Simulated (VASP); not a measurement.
System: zincblende CdTe, space group F-43m, 2 atoms in the primitive cell.

```cif
data_structure
_symmetry_space_group_name_H-M 'P 1'
_symmetry_Int_Tables_number 1
_cell_length_a 4.6845
_cell_length_b 4.6845
_cell_length_c 4.6845
_cell_angle_alpha 60.000
_cell_angle_beta 60.000
_cell_angle_gamma 60.000
_cell_volume 72.69
loop_
_atom_site_label
_atom_site_type_symbol
_atom_site_fract_x
_atom_site_fract_y
_atom_site_fract_z
_atom_site_occupancy
Cd1 Cd 0.00000 0.00000 0.00000 1
Te1 Te 0.25000 0.25000 0.25000 1
```

Method: HSE06, VASP PAW PBE potentials, release 64 (Cd, Te), no spin polarisation, no spin-orbit coupling, 6×6×6 k mesh, 520 eV cutoff (VASP 6.6.1).

What will the band structure look like? The path is Γ–X–W–K–Γ–L–U–W–L–K|U–X.

The bands leave a gap. The gap along this path is 1.35 eV and direct: both edges lie at Γ. Three bands meet at the valence-band top at Γ: it is triply degenerate (spin aside). The top valence band spans 2.1 eV and the lowest conduction band 3.7 eV. The direct gaps are 5.17 eV at U, 7.09 eV at W and 3.28 eV at L.

The PAW data sets were made with another functional. Spin-orbit coupling is left out, which matters for Te. The cell was derived from a database entry in an earlier step, so it needn't be the measured one.

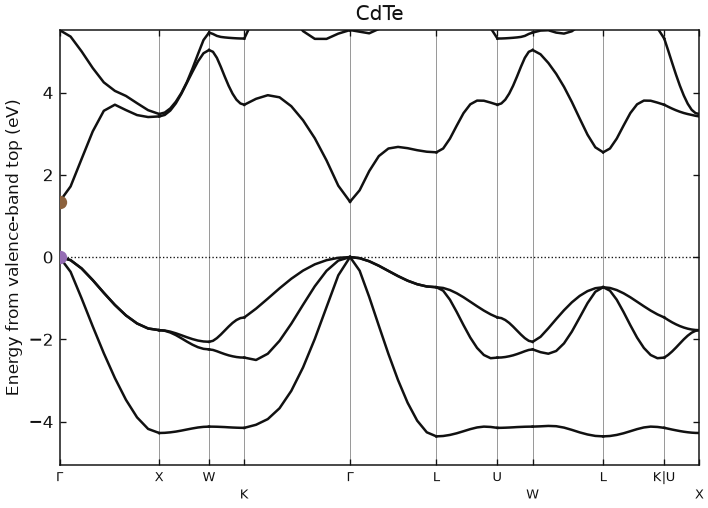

Band structure. Energies are counted from the top of the valence band.

Run time: the HSE06 band structure behind this (2 atoms in its input) took 50 min of wall time on 4 MPI ranks of Intel Xeon Platinum 8259CL (Skylake/Cascade Lake). The command was `mpirun -np 4 vasp_std > vasp.out`. The host was shared, so the time is rough.
